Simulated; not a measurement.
A series of calculations on WS$_{2}$

**1. Relaxation**

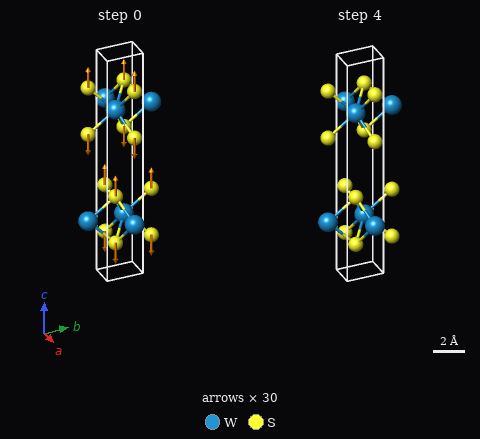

The structure of crystalline WS2 (set up in P6_3/mmc) before (left) and after (right) a relaxation, at one scale. The orange arrows give the displacements (the part carried along by the change of the cell is left out), 30 times their true length.

A ball-and-stick model of the cell of the calculation, seen slightly off an axis.

Case: volume × 0.97, shape and atoms relaxed.

Level of theory: DFT PBE, scalar-relativistic, plane waves, PAW. Settings: plane-wave cutoff 420 eV; k-point mesh 12 × 12 × 2; occupations gaussian; smearing width 0.02 eV; no spin polarisation; cell relaxed at fixed volume; force threshold 0.01 eV/Å; at most 30 steps.

> Summarise the run.

After 3 accepted moves (4 points after the start) the energy has fallen by 49.5 meV per cell of the calculation. Largest force component: 0.56 eV/Å at the start, 0.0046 eV/Å at the end. The pressure goes from 4.23 to 0.04 GPa. At 1 point the geometry stayed and the basis and grid were re-selected for the new cell (energy shift of less than 0.05 meV per cell of the calculation at most each time). The largest moves relative to the cell, 0.047 Å, are those of S atoms. W stays in place. The drawn cell changes at constant volume: a = b 3.156 → 3.188 Å (+1.0 %), c 14.706 → 14.407 Å (−2.0 %). Near-neighbour distances that change, for instance: W–W 3.156 → 3.188 Å, S–W 2.395 → 2.420 Å. The space group stays P6_3/mmc (No. 194).

Limits of the set-up: without a dispersion correction the spacing of layers or molecules that only dispersion holds together is unreliable.

**2. Relaxation**

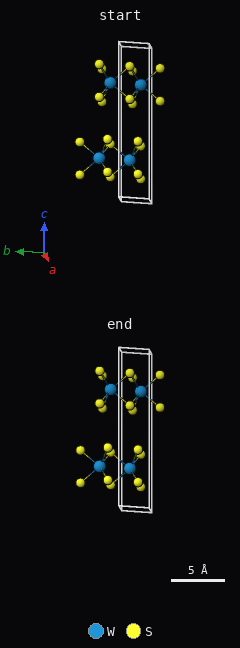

The structure of solid WS2 (set up in P6_3/mmc) before (top) and after (bottom) a relaxation, at one scale.

The picture is a ball-and-stick view of the cell of the calculation, repeated 1 × 2 × 1 with one cell outlined, seen from a free direction.

Case: volume × 1.03, shape and atoms relaxed.

Theory: DFT PBE, scalar-relativistic, plane waves, PAW. Settings: plane-wave cutoff 420 eV; k-point mesh 12 × 12 × 2; occupations gaussian; smearing width 0.02 eV; no spin polarisation; cell relaxed at fixed volume; force threshold 0.01 eV/Å; at most 30 steps.

What changed between the two?

Answer. The largest moves relative to the cell, 0.048 Å, are those of S atoms. W stays in place. The drawn cell changes at constant volume: a = b 3.219 → 3.187 Å (−1.0 %), c 15.003 → 15.310 Å (+2.0 %). Among the contacts that change: W–W 3.219 → 3.187 Å, S–W 2.444 → 2.420 Å. The space group stays P6_3/mmc (No. 194). Over 3 accepted moves (4 points after the start) the energy falls by 7.5 meV per atom. The largest force component goes from 0.49 to 0.0027 eV/Å. The pressure goes from −3.60 to 0.03 GPa. At 1 point the geometry stayed and the basis and grid were re-selected for the new cell (energy shift of less than 0.05 meV per atom at most each time).

Limits of the set-up: without a dispersion correction the spacing of layers or molecules that only dispersion holds together is unreliable.

**3. A change**

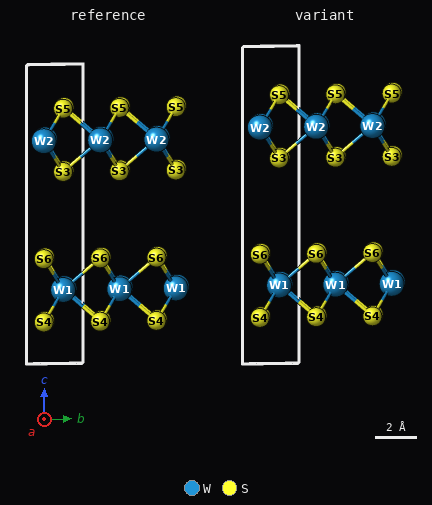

Left: solid WS₂ (set up in P6_3/mmc). Right: the same structure after one change, at the same scale. A ball-and-stick model of the cell of the calculation, repeated 2 × 3 × 1 with one cell outlined, seen from a free direction.

These are results of DFT PBE, scalar-relativistic, plane waves, PAW, not measurements. (plane-wave cutoff 420 eV; k-point mesh 12 × 12 × 2; occupations gaussian; smearing width 0.02 eV; no spin polarisation)

What was changed?

The volume is changed by +6.0 %. The cell's shape and the atoms are relaxed at that volume.

And its effect?

The energy changes by less than 1 meV per atom. The drawn cell changes as follows: a = b 3.188 → 3.187 Å (0.0 %), c 14.856 → 15.755 Å (+6.0 %); the volume changes by +6.0 %. The largest moves relative to the cell, 0.095 Å, are those of S3, S4, S5 and S6. S5 goes along −c. W stays in place. The space group stays P6_3/mmc (No. 194).

Limits of the set-up: without a dispersion correction the spacing of layers or molecules that only dispersion holds together is unreliable.

**4. A change**

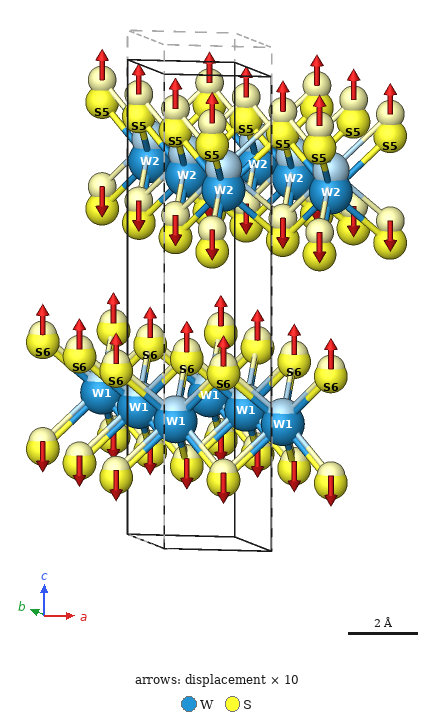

Solid WS$_{2}$ (set up in P6_3/mmc), drawn pale, and a changed version of it, drawn solid. The red arrows show how the atoms are displaced (without the part that the change of the cell carries along), magnified 10 times. A ball-and-stick model of the cell of the calculation, repeated 2 × 3 × 1 with one cell outlined, seen slightly off an axis.

Method: DFT PBE, scalar-relativistic, plane waves, PAW. Settings: plane-wave cutoff 420 eV; k-point mesh 12 × 12 × 2; occupations gaussian; smearing width 0.02 eV; no spin polarisation.

**Describe the change and its computed effect.**

The volume is changed by −6.0 %. The cell's shape and the atoms are relaxed at that volume. The energy changes by less than 1 meV per atom. The pressure goes from 0.0 to 0.3 GPa. The drawn cell changes as follows: a = b 3.188 → 3.185 Å (−0.1 %), c 14.856 → 13.990 Å (−5.8 %); the volume changes by −6.0 %. The largest moves relative to the cell, 0.092 Å, are those of S atoms. W stays in place. The space group stays P6_3/mmc (No. 194).

Limits of the set-up: without a dispersion correction the spacing of layers or molecules that only dispersion holds together is unreliable.

Wall times with 6 atoms in the input: PBE cell relaxation, 5.1 s; PBE fixed-volume relaxation (4 runs), 12 to 14 s each; PBE single point, 26 s. They ran on 2 threads of Intel Xeon 6975P-C (Granite Rapids). Launch command: `dft run input.yaml --threads 2 --pin off --max-ram 5120MiB --backend cpu --events-out ev --progress --plain --runs-dir out`. The times give a sense of scale, and aren't a controlled comparison. The hosts were shared, so the times are rough. The program was a development build.
